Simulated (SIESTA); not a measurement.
System: Al₂O₃ (space group P-6m2).

Computed with SIESTA 5.4.2: DFT in numerical atomic orbitals with pseudopotentials, no spin polarisation; energies at scaled volumes of the given cell, shape and fractions fixed, counted from the fit's minimum, third-order Birch-Murnaghan fit. All runs: no spin polarisation.

```json
{"setting": "k mesh", "value": "8×8×2"}
{"setting": "occupations", "value": "Fermi–Dirac"}
{"setting": "smearing width", "value": "0.05 eV"}
{"setting": "potentials", "value": "PseudoDojo 0.4 standard, converted to PSML, two zetas on semicore shells"}
```

What does the calculation give for the energy against volume, with one curve for each functional? The cases: PBEsol; LDA.

The fitted equilibrium volumes, smallest first, are LDA 12.905, PBEsol 13.314 Å³/atom. The fitted bulk moduli, smallest first, are PBEsol 144.2, LDA 152.4 GPa.

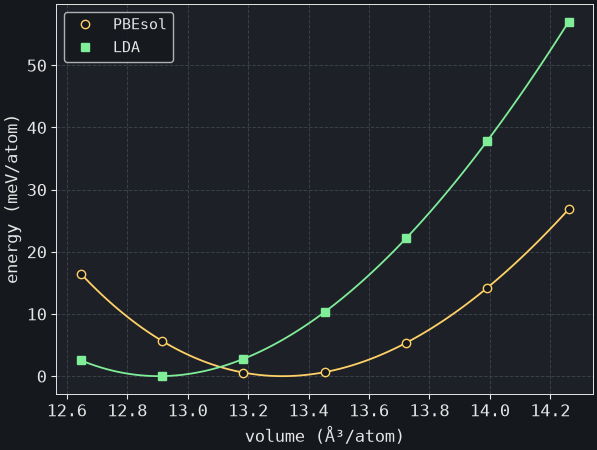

Limits of the calculation: mulliken charges of long orbitals; the atomic fractions, and in a volume scan the shape, are frozen while scaling, which makes layered, chain and framework solids too stiff.

Wall times with 5 atoms in the input: LDA single point (7 runs), 2.4 to 2.9 min each; PBEsol single point (7 runs), 2.4 to 2.9 min each; LDA equation of state, 18 min; PBEsol equation of state, 19 min. They ran on one thread of Arm Neoverse V1. This isn't a like-for-like benchmark. The hosts were shared, so the times are rough.
